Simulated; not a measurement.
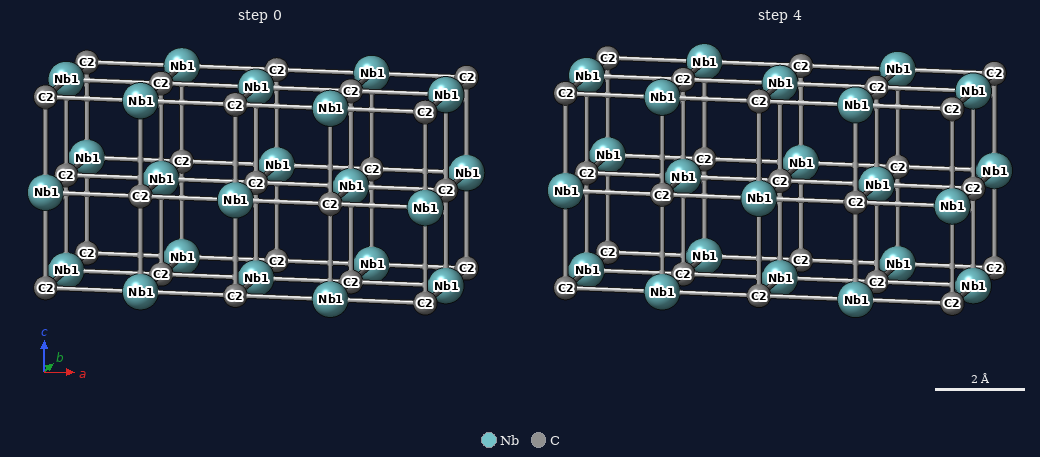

The structure of solid NbC (set up in Fm-3m) (coarse preliminary run) before (left) and after (right) a relaxation, at one scale.

The picture is a ball-and-stick view of the conventional cell (4 times the calculation's cell), repeated 2 × 1 × 1 with one cell outlined, seen slightly off an axis. Lengths and directions refer to the drawn axes.

The calculation used DFT r2SCAN, scalar-relativistic, plane waves, PAW.

Input file:
```yaml
crystal:
  lattice:
    - [0.0, -2.2, -2.2]
    - [2.2, 0.0, -2.2]
    - [2.2, -2.2, 0.0]
  atoms:
    - { symbol: Nb, position: [0.5, 0.5, 0.5] }
    - { symbol: C, position: [0.0, 0.0, 0.0] }
basis:
  ecutwfc: 500
kpoints:
  mp_grid: { grid: [8, 8, 8] }
hamiltonian:
  xc: r2scan
scf:
  occupations: { method: gaussian, width: 0.1 }
output:
  forces: true
  stress: true
  eigenvalues: true
relax:
  adjacent_minimum: "off"
  f_tol: 0.05
  max_steps: 80
  cell: { stress_tol: 0.5 }
```

Command:
```bash
dft run input.yaml --threads 4 --pin off --max-ram 10240MiB --backend cpu --events-out ev --progress --plain --runs-dir out
```

What changed between the two?

Answer. After 3 accepted moves (4 points after the start) the energy has fallen by 34.8 meV per atom. All forces vanish by symmetry, so only the cell relaxes. The pressure goes from 19.30 to 0.02 GPa. At 1 point the geometry stayed and the basis and grid were re-selected for the new cell (energy shift of 0.3 meV per atom at most each time). The atoms keep their places relative to the cell (all moves are under 0.005 Å). Cell: a = b = c 4.400 → 4.482 Å (+1.9 %). Volume +5.7 %. Near-neighbour distances that change, for instance: Nb1–Nb1 3.111 → 3.169 Å, Nb1–C2 2.200 → 2.241 Å. The space group stays Fm-3m (No. 225). Cost: 3 s on 4 threads of Arm Neoverse V1 (shared host), peak memory 0.36 GiB.
